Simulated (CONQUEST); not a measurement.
# YTe: 7 runs along one coordinate

System: YTe (4 atoms in the cell).
Method: Kohn-Sham DFT of a periodic cell, BLYP, PseudoDojo NC PBE, no spin polarisation (CONQUEST 1.3).

The 7 runs differ only in the geometry, by an even scaling of the cell at fixed fractional positions. The structure derives from a Materials Project entry.

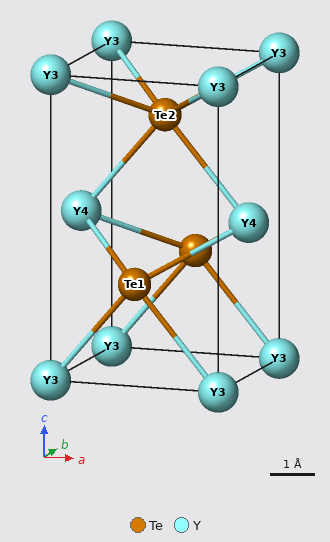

Figure 1. The structure of run 4 (ball-and-stick view of the cell of the calculation, seen slightly off an axis; atoms are numbered from 1 in the order of the input).

### Input of run 4
```
IO.Title YTe
IO.Coordinates coords.dat
IO.FractionalAtomicCoords T
IO.Iprint 2
IO.Iprint_init 1
General.NumberOfSpecies 2
General.PseudopotentialType hamann
General.FunctionalType -106131
General.DifferentFunctional T
AtomMove.TypeOfRun static
AtomMove.FullStress T
Grid.PointsAlongX 36
Grid.PointsAlongY 36
Grid.PointsAlongZ 64
DM.SolutionMethod diagon
Diag.MPMesh T
Diag.GammaCentred T
Diag.MPMeshX 4
Diag.MPMeshY 4
Diag.MPMeshZ 2
Diag.kT 0.00367493
minE.SCTolerance 1e-6
SC.MaxIters 100
IO.AtomChargeOutput T
%block ChemicalSpeciesLabel
1 127.600 Te
2 88.910 Y
%endblock
```

Command:
```bash
OMP_NUM_THREADS=1 Conquest
```

Lattice vectors (Å) and fractional positions of run 4:
```
   4.061666    0.000000    0.000000
   0.000000    4.109094    0.000000
   0.000000    0.000000    7.117159
Te  0.500000  0.000000  0.333333
Te  0.500000  0.500000  0.833333
Y   0.000000  0.000000  0.000000
Y   0.000000  0.500000  0.500000
```

Run 5 has the same physical settings and fractional positions; its lattice vectors (Å) are:
```
   4.088565    0.000000    0.000000
   0.000000    4.136307    0.000000
   0.000000    0.000000    7.164294
```

### Results, with one run withheld

| run | volume per atom (Å³) | free energy per atom, from the lowest run given (meV) | pressure (GPa) |
| --- | --- | --- | --- |
| 1 | 27.914 | 80.79 | 8.28 |
| 2 | 28.508 | 53.44 | 6.43 |
| 3 | 29.102 | 32.77 | 4.80 |
| 4 | 29.696 | 17.36 | 3.53 |
| 5 | 30.290 | ? | ? |
| 6 | 30.884 | 1.23 | 0.88 |
| 7 | 31.478 | 0.00 | −0.19 |

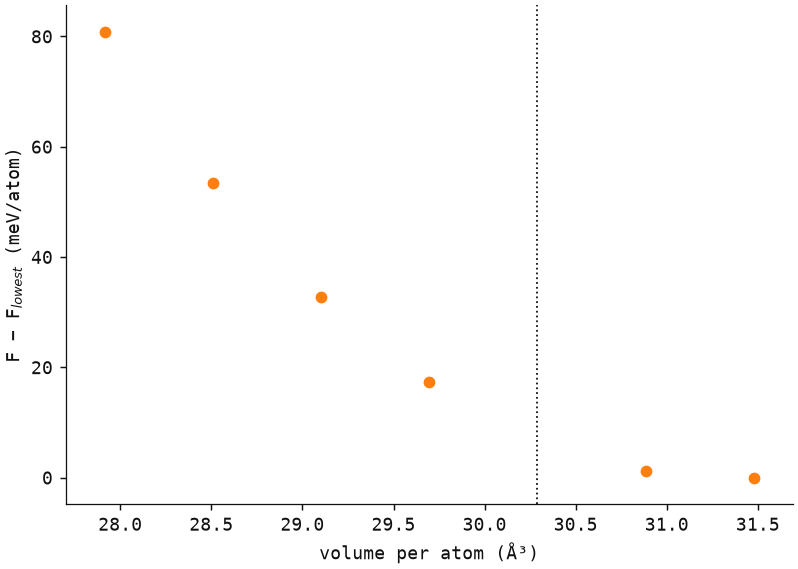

Figure 2. Free energy per atom of the runs given; the dotted line marks run 5.

Estimate the energy of run 5 from the others.

A cubic polynomial in V^(−2/3) (the Birch–Murnaghan form), fitted to the 6 runs given, misses them by at most 0.18 meV per atom. With x = V^(−2/3) − 0.10462 Å⁻², it reads F = 20.542 + 9988.9 x + 1.2041e+06 x² − 1.0006e+06 x³ (meV per atom). At run 5 it gives 7.00 meV per atom, and the run itself gives 6.87. The slope of the fit gives a pressure −dF/dV of 2.13 GPa there, and the run prints 2.12 GPa. The fit has its minimum at 31.390 Å³ per atom, where V d²F/dV² gives 55.7 GPa. Cell shape and fractional positions are held, so this is the stiffness under even scaling; the relaxed bulk modulus wasn't computed.

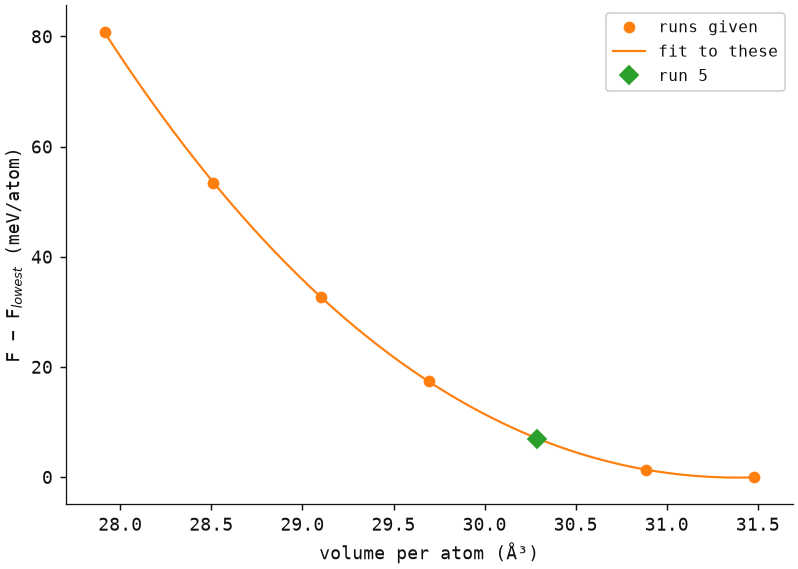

Figure 3. The fit and the withheld run.

### Some lines of the output (run 5)
```
[...]
          DFT Total Energy                 :      -290.875084621173755 Ha
          Free Energy (E-TS)               :      -290.887613921867398 Ha
          DFT Total Energy                 :      -290.881299759817352 Ha
          Free Energy (E-TS)               :      -290.887281279196657 Ha
          DFT Total Energy                 :      -290.881772957432815 Ha
          Free Energy (E-TS)               :      -290.887268215780239 Ha
          DFT Total Energy                 :      -290.881833101900781 Ha
          Free Energy (E-TS)               :      -290.887272205127601 Ha
          DFT Total Energy                 :      -290.881837121798526 Ha
          Free Energy (E-TS)               :      -290.887272209246760 Ha
          DFT Total Energy                 :      -290.881836029376473 Ha
      | Free Energy as E-TS      =      -290.887272209246760 Ha
      |* DFT total energy        =      -290.881836029376473 Ha
    force: Average pressure:      2.12247994 GPa
```

Notes: Also noted for this run: read_and_write: Functional in input file differs to pseudopotential but proceeding: -106131 101. Points of doubt noted for this run: potential of other functional. With a small basis of atomic orbitals these values can differ much from converged plane-wave results.

Timing: 7 timed runs behind this (BLYP equation of state) took 33 to 38 s of wall time each (median 36 s), on one thread of Intel Xeon Platinum 8488C (Sapphire Rapids). The hosts were shared with other jobs, which can slow a run.
